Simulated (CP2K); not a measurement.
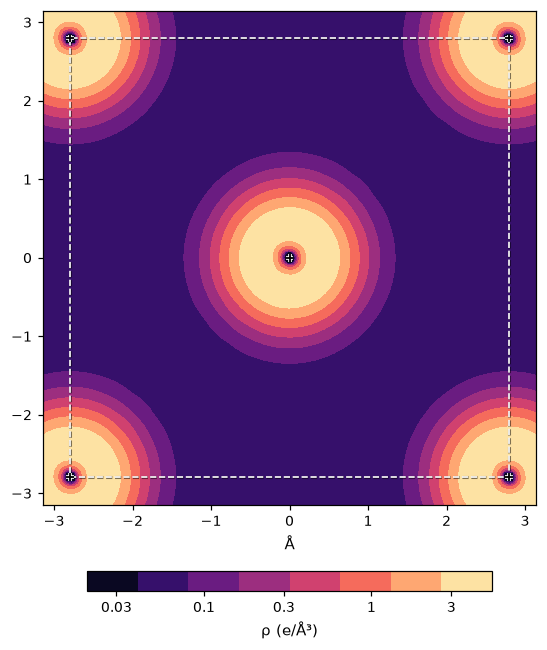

The valence pseudo-density on a plane through atoms (crosses mark nuclei in the plane).

Level of theory: Kohn-Sham DFT of a periodic cell, PBEsol, GTH-PBE with UZH-TZVP basis (CP2K 2026.2).

Candidates:
A. Zr2CN, a = 3.29 Å, b = 3.29 Å, c = 16.12 Å, α = 90.00°, β = 90.00°, γ = 120.00°. Space group R-3m; a cell that goes back to a database of computed crystals (as listed there, or changed since), not necessarily the ambient phase; computed pressure about −3 GPa in this cell.
B. Ca, a = 5.59 Å, b = 5.59 Å, c = 5.59 Å, α = 90.00°, β = 90.00°, γ = 90.00°. Space group Fm-3m.
C. HfB2, a = 3.14 Å, b = 3.14 Å, c = 3.48 Å, α = 90.00°, β = 90.00°, γ = 120.00°. Space group P1; changed on purpose from its base cell (atoms moved at random by about 0.05 A); not relaxed (largest force 1.3 eV/Å); computed pressure about −3 GPa in this cell.

Which system is this?

Candidate B: Ca on the (001) plane of the conventional cell, which holds Ca. Ca–Ca (3.95 Å): ρ at the midpoint is about 0.05 e/Å³.

Cost: 3 timed runs behind this (PBEsol single point) took 12 s to 3.6 min of wall time each, on 1 to 3 threads or MPI ranks of Arm Neoverse V1 or Arm Neoverse V2. Launch command of the longest: `OMP_NUM_THREADS=1 mpirun -n 3 cp2k.psmp -i zr2cn_scf.inp -o zr2cn_scf.out`. The hosts were shared with other jobs.
